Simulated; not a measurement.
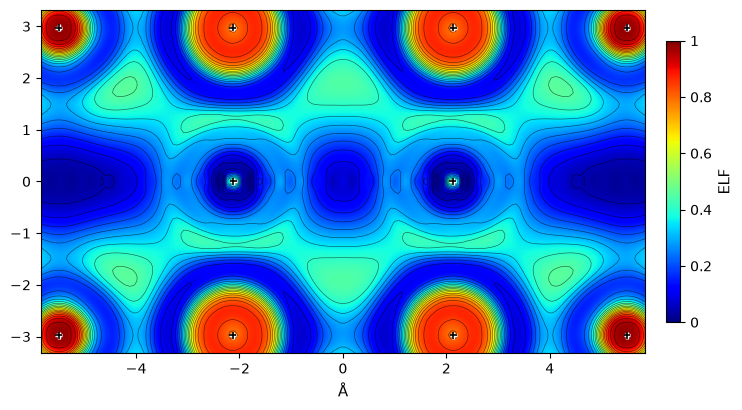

The electron localisation function on a plane through atoms (crosses mark nuclei in the plane).

Theory: DFT PBE, scalar-relativistic, plane waves, PAW.

Candidates:
A. Lu$_{2}$Ga$_{8}$Co, a = 4.20 Å, b = 4.20 Å, c = 10.99 Å, α = 90.00°, β = 90.00°, γ = 90.00°. Space group P4/mmm; a structure from a database of computed crystals, not necessarily the ambient phase; computed without spin polarisation.
B. La$_{4}$Si$_{4}$Pt$_{12}$N (cell with a defect), a = 8.05 Å, b = 8.05 Å, c = 8.05 Å, α = 93.83°, β = 117.82°, γ = 117.82°. Computed without spin polarisation.
C. La$_{3}$Al, a = 7.22 Å, b = 7.22 Å, c = 5.47 Å, α = 90.00°, β = 90.00°, γ = 120.00°. Space group P6₃/mmc; a structure from a database of computed crystals, not necessarily the ambient phase.

Which candidate gave the map?

Candidate A: Lu$_{2}$Ga$_{8}$Co on the (11̄0) plane of the conventional cell, which holds Co, Ga and Lu. Lu–Ga (2.97 Å): the ELF is about 0.25 at the midpoint; no shared electron pair shows on this line. Lu–Co (3.36 Å): the ELF is about 0.25 at the midpoint: no localised pair shows between them.

Wall-clock times: PBE cell relaxation (2 runs, 8 to 11 atoms), 5.6 to 24 s each on 8 threads of AMD EPYC 9R45 (Zen 5); PBE relaxation (21 atoms), 4.7 min on 8 threads of Intel Xeon Platinum 8488C (Sapphire Rapids). Each time covers all that its run computed. The hosts were shared, and the program was a development build.
